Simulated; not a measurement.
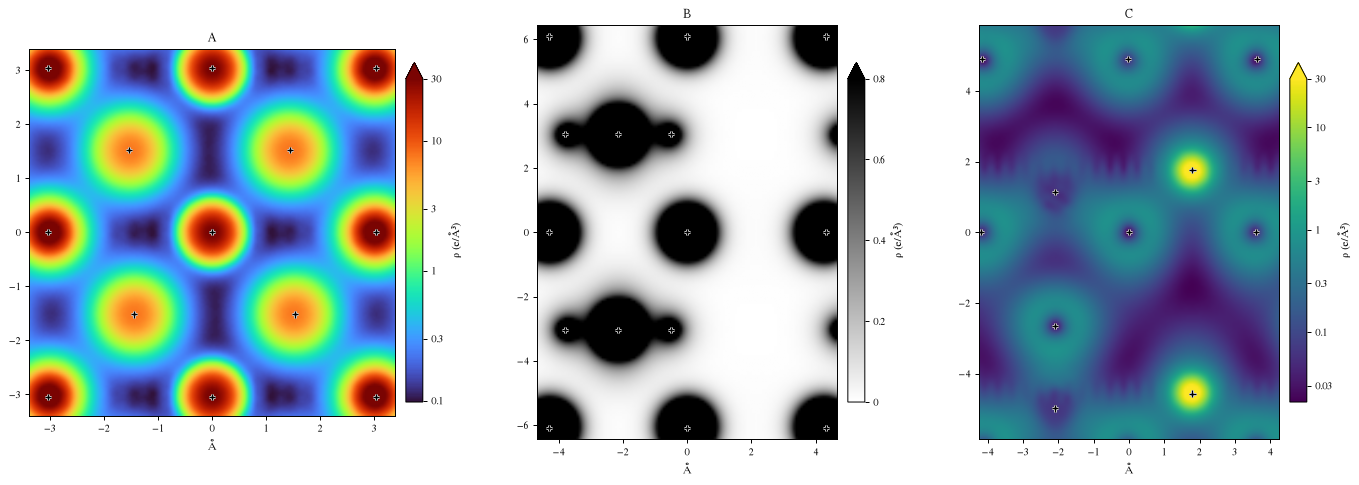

The valence pseudo-density of 3 systems, each on a plane through atoms (crosses mark nuclei in the plane).

These are results of an electronic-structure code, DFT PBE, scalar-relativistic, plane waves, PAW, not measurements.

System 1: Mg4Zn3O8 (cell with a defect), the (011) plane of the calculation cell. Computed pressure about −3 GPa in this cell.

```
Mg Zn O
1.0
    -3.04167   -1.75611    4.93501
     3.04167   -1.75611    4.93501
     0.00000    3.51222    4.93501
Mg Zn O
4 3 8
Direct
  0.50000 0.50000 0.00000
  0.00000 0.00000 0.00000
  0.00000 0.50000 0.50000
  0.50000 0.00000 0.50000
  0.00000 0.00000 0.50000
  0.00000 0.50000 0.00000
  0.50000 0.00000 0.00000
  0.25560 0.25560 0.25560
  0.76175 0.76175 0.23546
  0.76175 0.23546 0.76175
  0.23546 0.76175 0.76175
  0.74440 0.74440 0.74440
  0.23825 0.23825 0.76454
  0.23825 0.76454 0.23825
  0.76454 0.23825 0.23825
```

System 2: Al4Ga4P7 (cell with a defect), the (011) plane of the calculation cell. Computed pressure about −3 GPa in this cell; computed without spin polarisation.

System 3: Rb2H6Pt, the (101) plane of the conventional cell. Space group Fm-3m; started from the K2TeCl6_139 prototype, which need not be the ambient phase.

```yaml
crystal:
  lattice:
    - [8.61404, 0.00000, 0.00000]
    - [0.00000, 8.61404, 0.00000]
    - [0.00000, 0.00000, 8.61404]
  atoms:
    - { symbol: Rb, position: [0.25000, 0.25000, 0.25000] }
    - { symbol: Rb, position: [0.75000, 0.75000, 0.25000] }
    - { symbol: Rb, position: [0.75000, 0.25000, 0.75000] }
    - { symbol: Rb, position: [0.25000, 0.75000, 0.75000] }
    - { symbol: Rb, position: [0.75000, 0.25000, 0.25000] }
    - { symbol: Rb, position: [0.25000, 0.75000, 0.25000] }
    - { symbol: Rb, position: [0.25000, 0.25000, 0.75000] }
    - { symbol: Rb, position: [0.75000, 0.75000, 0.75000] }
    - { symbol: H, position: [0.00000, 0.00000, 0.19183] }
    - { symbol: H, position: [0.50000, 0.50000, 0.19183] }
    - { symbol: H, position: [0.50000, 0.00000, 0.69183] }
    - { symbol: H, position: [0.00000, 0.50000, 0.69183] }
    - { symbol: H, position: [0.50000, 0.00000, 0.30817] }
    - { symbol: H, position: [0.00000, 0.50000, 0.30817] }
    - { symbol: H, position: [0.00000, 0.00000, 0.80817] }
    - { symbol: H, position: [0.50000, 0.50000, 0.80817] }
    - { symbol: H, position: [0.00000, 0.19183, 0.00000] }
    - { symbol: H, position: [0.50000, 0.69183, 0.00000] }
    - { symbol: H, position: [0.50000, 0.19183, 0.50000] }
    - { symbol: H, position: [0.00000, 0.69183, 0.50000] }
    - { symbol: H, position: [0.80817, 0.00000, 0.00000] }
    - { symbol: H, position: [0.30817, 0.50000, 0.00000] }
    - { symbol: H, position: [0.30817, 0.00000, 0.50000] }
    - { symbol: H, position: [0.80817, 0.50000, 0.50000] }
    - { symbol: H, position: [0.50000, 0.30817, 0.00000] }
    - { symbol: H, position: [0.00000, 0.80817, 0.00000] }
    - { symbol: H, position: [0.00000, 0.30817, 0.50000] }
    - { symbol: H, position: [0.50000, 0.80817, 0.50000] }
    - { symbol: H, position: [0.19183, 0.00000, 0.00000] }
    - { symbol: H, position: [0.69183, 0.50000, 0.00000] }
    - { symbol: H, position: [0.69183, 0.00000, 0.50000] }
    - { symbol: H, position: [0.19183, 0.50000, 0.50000] }
    - { symbol: Pt, position: [0.00000, 0.00000, 0.00000] }
    - { symbol: Pt, position: [0.50000, 0.50000, 0.00000] }
    - { symbol: Pt, position: [0.50000, 0.00000, 0.50000] }
    - { symbol: Pt, position: [0.00000, 0.50000, 0.50000] }
```

> Which map belongs to which system?

Panel A is system 1, Mg4Zn3O8: the plane holds Mg, Zn and O. Zn–O (2.14 Å): ρ is about 0.42 e/Å³ halfway. Panel B is system 3, Rb2H6Pt: the plane holds Rb, H and Pt. Pt–H (1.65 Å): ρ at the midpoint is about 1.7 e/Å³. Panel C is system 2, Al4Ga4P7: the plane holds Al, Ga and P. Al–P (2.32 Å): the density is about 0.56 e/Å³ at the midpoint.

Wall-clock times: PBE cell relaxation (9 atoms), 13 s on one thread; PBE relaxation (2 runs, 15 atoms), 50 s to 3.2 min each on 4 threads. They ran on Arm Neoverse V1. Launch command of the longest: `dft run input.yaml --threads 4 --pin off --max-ram 9216MiB --backend cpu --events-out ev --progress --plain --runs-dir out`. The times give a sense of scale, and aren't a controlled comparison. The hosts were shared with other jobs. The program was a development build.
